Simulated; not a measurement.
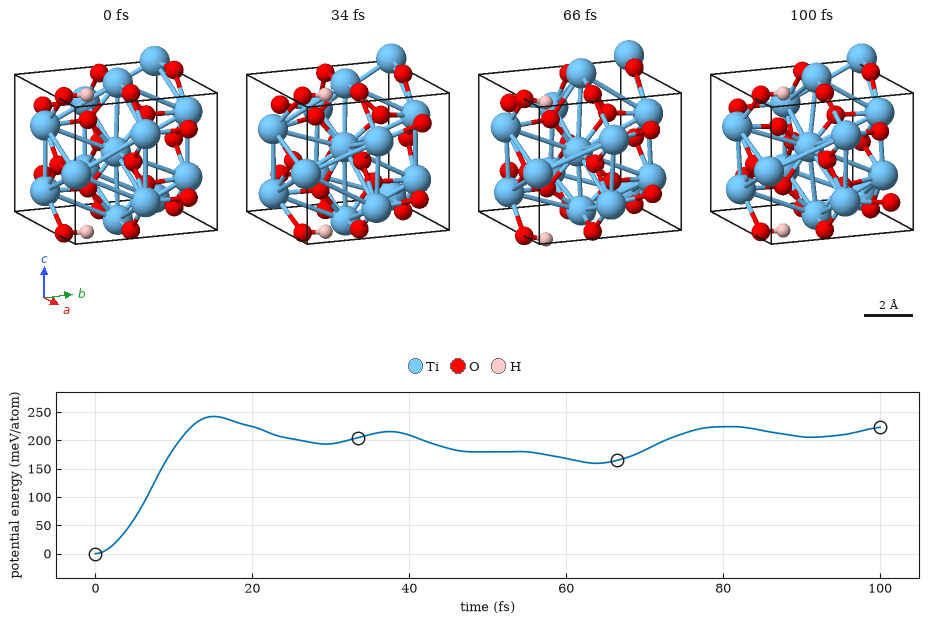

First-principles dynamics of TiO$_{2}$ with an interstitial H (25 atoms in the cell), 100 fs long. Frames and the history of the run. The picture is a ball-and-stick view of the simulation cell, seen slightly off an axis. Bonds to atoms that aren't drawn are left out.

Computed with an electronic-structure code, DFT PBE, scalar-relativistic, plane waves, PAW. Run with plane-wave cutoff 420 eV; k-point mesh 2 × 2 × 2; Fermi-Dirac smearing 0.02 eV; spin collinear; low-accuracy preset; constant energy (NVE); velocities drawn for 3000 K; time step 0.5 fs.

> Describe the run.

The mean temperature in the second half is 1419 K (standard deviation 177 K). The first frame carries almost no forces, so kinetic energy first flows into potential energy: the temperature drops from 3000 to 1049 K within 15 fs, and without a thermostat its mean stays below the start. The potential energy still changes at the end, so equilibrium isn't shown. The potential energy in the second half lies on average 196 meV per atom above the first frame. In the second half of the run the atoms are, in the root-mean-square, this far from where they began (common drift taken out): H 0.37 Å, Ti 0.31 Å, O 0.27 Å. The run lasts only 100 fs, too short to tell vibration from diffusion. The total energy stays between 0 and 0.18 meV per atom of its start. A straight-line fit has a slope that amounts to +0.02 meV per atom over 100 fs (under 0.1 % of the mean kinetic energy), its mean offset in the second half is under 0.1 %, and the ripple about the line is under 0.1 % of the kinetic energy's fluctuation. With a drift under 2 % and a ripple under 7 %, the integration is accurate.

Limits of the set-up: the k-point mesh may be coarse for a cell with partly filled bands; the program's low-accuracy preset was used; the periodic images lie only 5.9 Å apart, so the values are limited by the cell's size.

PAW datasets: the set soft_1.

Timing: the PBE dynamics run behind this (25 atoms in its input) needed 30 min on 4 threads of Arm Neoverse V2, with a peak memory of 1.2 GiB. The command was `dft run input.yaml --threads 4 --pin off --max-ram 10240MiB --backend cpu --events-out ev --progress --plain --runs-dir out`. The host was shared, and the program was a development build.
